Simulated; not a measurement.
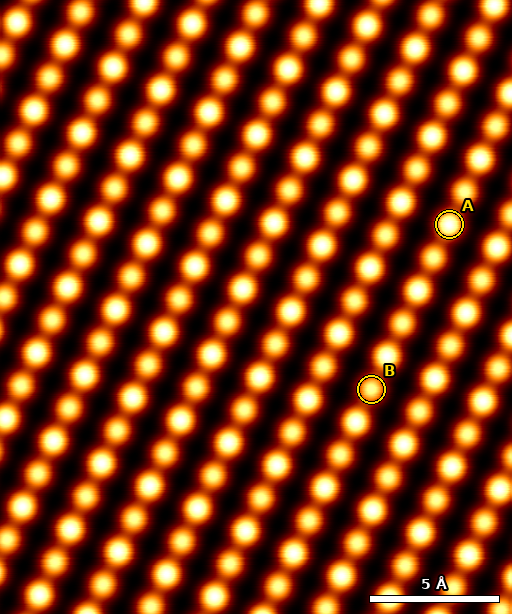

Z-contrast image of TePd (P6_3/mmc, No. 194) along [210]. The image is simulated as a sum over atoms of Z^1.7, blurred by a 0.94 Å probe (no channelling). The probe carries 25 % of its weight in a tail 2.5 times as wide. A slight drift was added. Structure: the input geometry of a calculation.

```yaml
crystal:
  lattice:
    - [4.15210, 0.00000, 0.00000]
    - [-2.07605, 3.59582, 0.00000]
    - [0.00000, 0.00000, 5.67190]
  atoms:
    - { symbol: Pd, position: [0.00000, 0.00000, 0.00000] }
    - { symbol: Pd, position: [0.00000, 0.00000, 0.50000] }
    - { symbol: Te, position: [0.33333, 0.66667, 0.25000] }
    - { symbol: Te, position: [0.66667, 0.33333, 0.75000] }
```

Q: Assign the marked columns.

A: Te (1 Te per 7.19 Å along the beam; the brightest kind). B: Pd (1 Pd per 7.19 Å along the beam; about 80 % of the brightest peak). Brightness is counted from the darkest point of the image.

Cost: the run behind this (4 atoms in its input) took 6.6 s of wall time on 2 threads (processor not recorded). The program was a development build.
